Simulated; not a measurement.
# WTe2: band-structure calculation (part 1 of 2)

The run: band-structure calculation of WTe2 (P-6m2, 3 atoms in the cell). Method and program: DFT, r2SCAN, plane waves, PAW, no spin polarisation.

The structure derives from a Materials Project entry. The geometry comes from this level: r2scan-rvv10. Figures and captions count atoms from 1; the log counts them from 0 in places.

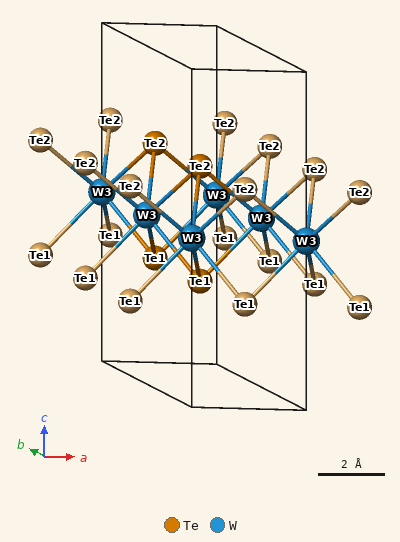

Fig. 1: The structure (ball-and-stick view of the 1 × 2 repeat of the cell, with the vacuum cut short, seen slightly off an axis; neighbours outside the cell are drawn fainter; atoms are numbered from 1 in the order of the input). Near neighbours in the crystal (not all of them lie inside the picture): Te has 3 W at 2.72 Å; W has 6 Te at 2.72 Å.

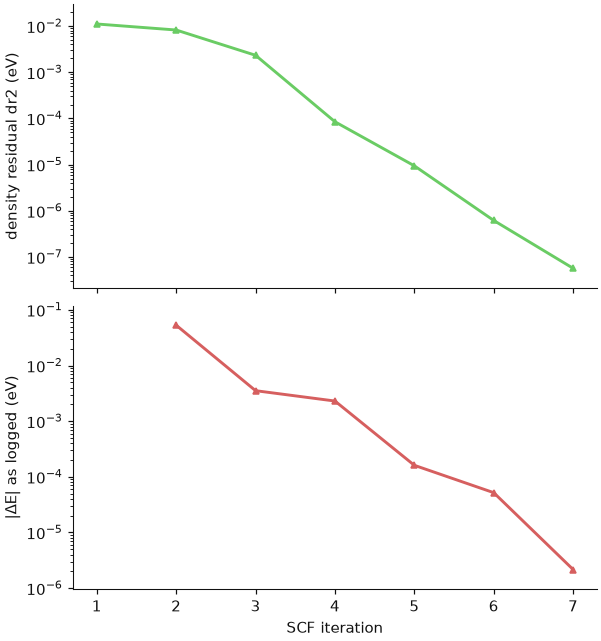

Fig. 2: Convergence of the self-consistent field: density residual dr2 and size of the energy change against the SCF iteration. The residual falls at every step.

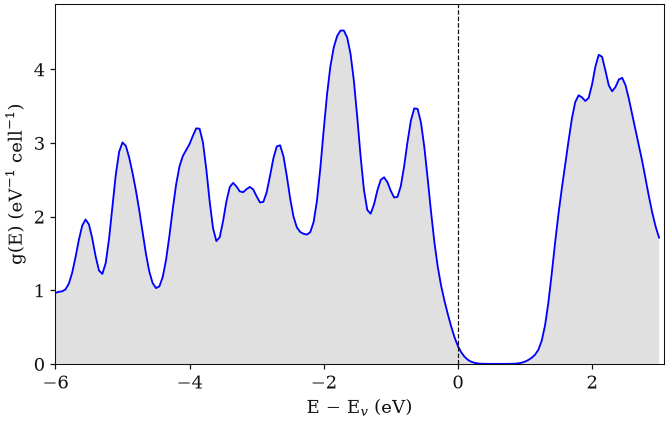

Fig. 3: Density of states (the curve is built from the levels of the k mesh with Gaussians 0.3 eV wide, which also blur the band edges), with energies from the valence-band top. There is a gap of 1.19 eV on the k-point mesh. Small ripples come from the finite k-point mesh.

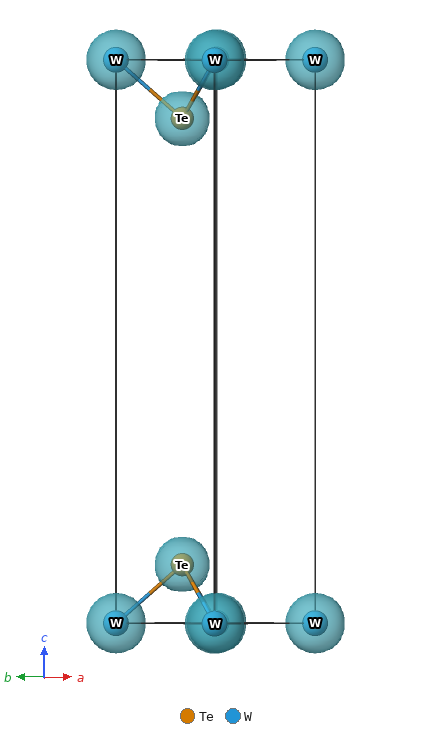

Fig. 4: Isosurface of the valence pseudo-density at 1 e/Å³ (cyan), seen at an oblique angle. Sticks mark near contacts. The outline is the cell set on symmetry axes. At this value the density breaks into separate islands; it holds about 65 % of the electrons treated as valence (semicore included). It is pinched off along the Te–W (2.72 Å) contacts. On the grid the lowest density along these lines, outside the cores, is 0.48 e/Å³ (Te–W, 2.72 Å). In a PAW calculation such maps are meaningful between the atoms, not at the nuclei.

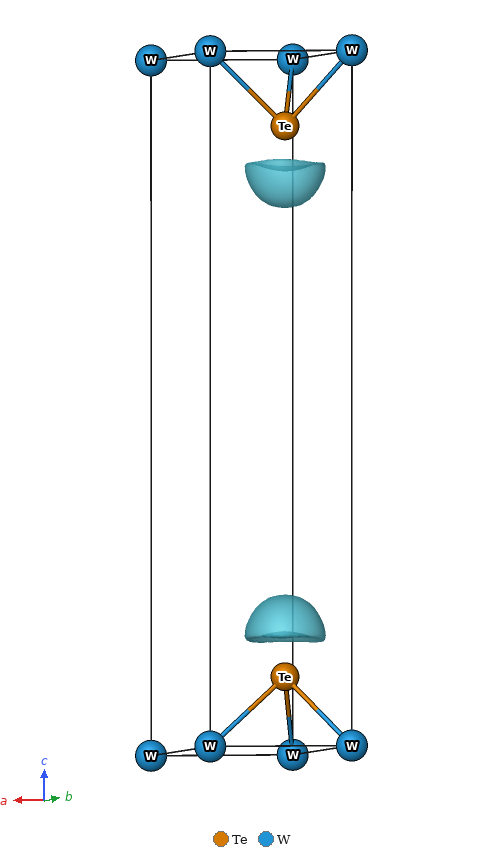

Fig. 5: Isosurface of the ELF at 0.75 (cyan), seen at an oblique angle. Only the valence region is drawn (cores and ρ < 0.01 e/Å³ removed). Sticks mark near contacts. The outline is the cell set on symmetry axes. Along the contacts the grid gives the following. Te–W (2.72 Å): the ELF is about 0.60 at the midpoint.

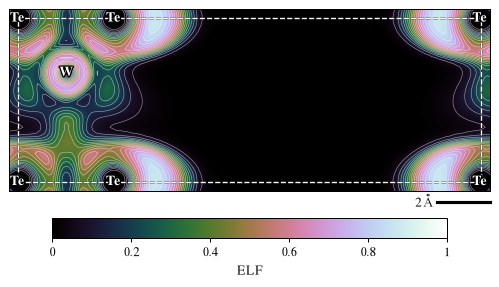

Fig. 6: Electron localisation function on the (110) plane of the conventional cell. The section cuts through Te and W sites. Te–W (2.72 Å): the ELF is about 0.60 at the midpoint. The strong features right at W lie inside the PAW spheres (semicore, d or f shells) and say nothing about bonding.

These pictures come from the run below.

The input:
```yaml
crystal:
  lattice:
    - [3.5349794087, 0.0, 0.0]
    - [-1.7674897044, 3.0613819697, 0.0]
    - [0.0, 0.0, 17.3212537616]
  atoms:
    - { symbol: Te, position: [0.3333333333, 0.6666666667, 0.896109716] }
    - { symbol: Te, position: [0.3333333333, 0.6666666667, 0.103890284] }
    - { symbol: W, position: [0.0, 0.0, 0.0] }
kpoints:
  mp_grid: { grid: [12, 12, 2] }
  band_path:
    path:
      - [0.0, 0.0, 0.0]
      - [0.5, 0.0, 0.0]
      - [0.3333333333, 0.3333333333, 0.0]
      - [0.0, 0.0, 0.5]
      - [0.5, 0.0, 0.5]
      - [0.3333333333, 0.3333333333, 0.5]
    npoints: 1
hamiltonian:
  xc: r2scan
scf:
  occupations: { method: fixed }
  n_extra_bands: 4
output:
  forces: true
  stress: true
  eigenvalues: true
  write_density: true
  write_potential: true
  elf: true
  volumetric_format: npy
```

Launched with:
```bash
dft run input.yaml --threads 2 --pin off --max-ram 2211MiB --backend cpu --events-out ev --progress --plain --runs-dir out
```

The program's output:
```
scf.n_extra_bands = 4 over 23 filled bands (N_el = 46.0): the run solves 27 bands
Engine: dft, aarch64-unknown-linux-gnu
Pseudopotentials: kind: paw
Pseudopotential: Te, paw, valence charge 16, recommended cutoff 500 eV (meta_gga), Te.paw
Pseudopotential: W, paw, valence charge 14, recommended cutoff 500 eV (meta_gga), W.paw
Functional definition: r2SCAN
  parameter k0 = 0.174
  parameter k1 = 0.065
  parameter a1 = 4.9479
  exchange = r2scan_x(k0 = k0, k1 = k1, a1 = a1)
  correlation = r2scan_c
Crystal: 3 atoms, lattice volume = 187.449 Å³
Basis set: ecut = 500 eV, 4827 PW (Γ), exchange–correlation on 108×108×512 points (64 copies of the dense FFT grid, shifted against one another)
Bands: 27, of which v1, the nominal top of the filled ones, is band 23 counted from 1 (22 counted from 0)
Symmetry: 12 space group operations
Space group: P-6m2 (ITA 187), of the structure as read, at distance tolerance 5.7e-5 Å
k-points: 38 of 288 (time reversal used)
Non-local potential: Te, projectors of the file, l = 0: 2, l = 1: 2, l = 2: 2, l = 3: 2
Non-local potential: W, projectors of the file, l = 0: 3, l = 1: 2, l = 2: 2, l = 3: 1
PAW form: soft (Blöchl's): semilocal exchange-correlation on the pseudo side does not see the compensation charge
PAW frozen core: Te, regenerated for the run's functional (the file was generated under x = pbe(κ = 0.804, μ = 0.2195149727645171), c = pbe(β = 0.06672455060314922))
PAW frozen core: W, regenerated for the run's functional (the file was generated under x = pbe(κ = 0.804, μ = 0.2195149727645171), c = pbe(β = 0.06672455060314922))
PAW one-centre angular grid: Te, 590 points (default); XC on 160 Gauss nodes
PAW one-centre angular grid: W, 590 points (default); XC on 160 Gauss nodes
Initial density: superposition of atomic densities (neutral atoms: chi_scale 0, normalization atom), corrected by the library's trained network
Initial wavefunctions: pseudopotential atomic-orbital guess
Functional: x = r2scan, c = r2scan; τ floored in thin density (d = 2e-4 eV/Å³)
```

The r2SCAN single point behind this (3 atoms in its input) took 21 s of wall time on 2 threads of Arm Neoverse V2, with a peak memory of 0.88 GiB. The host was shared, and the program was a development build.
